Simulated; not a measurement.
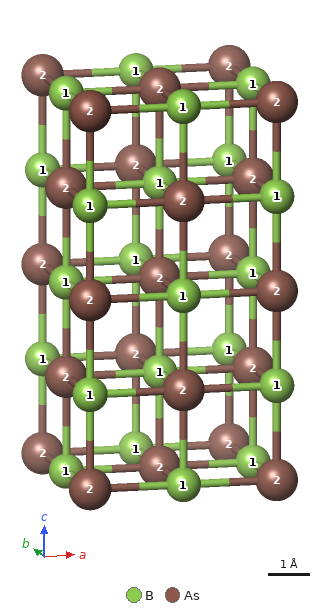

The starting point is a symmetric starting cell of BAs (made from another compound by putting B in place of Al). A ball-and-stick model of the conventional cell (4 times the calculation's cell), repeated 1 × 1 × 2 with one cell outlined, seen slightly off an axis. Lengths and directions refer to the drawn axes.

Level of theory: DFT PBE, scalar-relativistic, plane waves, PAW. (plane-wave cutoff 420 eV; k-point mesh 14 × 14 × 14; occupations gaussian; smearing width 0.1 eV; no spin polarisation)

The variant: All lengths are scaled by +4.0 % (volume +12.6 %), the atoms keeping their fractional coordinates. No relaxation follows. The starting cell wasn't computed here and needn't be at equilibrium, so the pressure needn't be due to the change alone.

The input:
```yaml
crystal:
  lattice:
    - [0.0, 2.5005741623, 2.5005741623]
    - [2.5005741623, 0.0, 2.5005741623]
    - [2.5005741623, 2.5005741623, 0.0]
  atoms:
    - { symbol: B, position: [0.5, 0.5, 0.5] }
    - { symbol: As, position: [0.0, 0.0, 0.0] }
basis:
  ecutwfc: 420
kpoints:
  mp_grid: { grid: [14, 14, 14] }
hamiltonian:
  xc: pbe
scf:
  occupations: { method: gaussian, width: 0.1 }
output:
  forces: true
  stress: true
  eigenvalues: true
```

What does the calculation give for the changed structure?

Answer. The pressure is −18.4 GPa (not all of it need come from the change, since the unchanged cell can be under pressure at this level too). All forces vanish by symmetry. Near-neighbour distances before and after: As–B 2.403 → 2.501 Å. The space group stays Fm-3m (No. 225).

The changed structure in the same view:

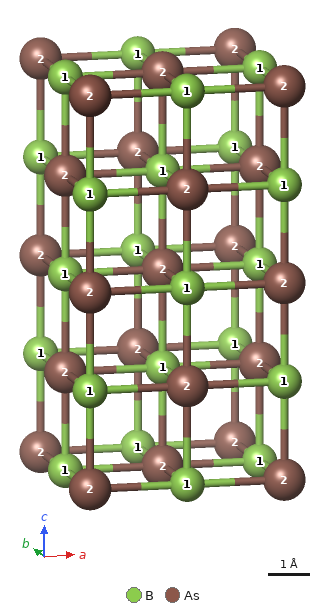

Time and hardware: the PBE single point behind this (2 atoms in its input) needed 1.4 s of wall time on one thread (processor not recorded). The program was a development build.
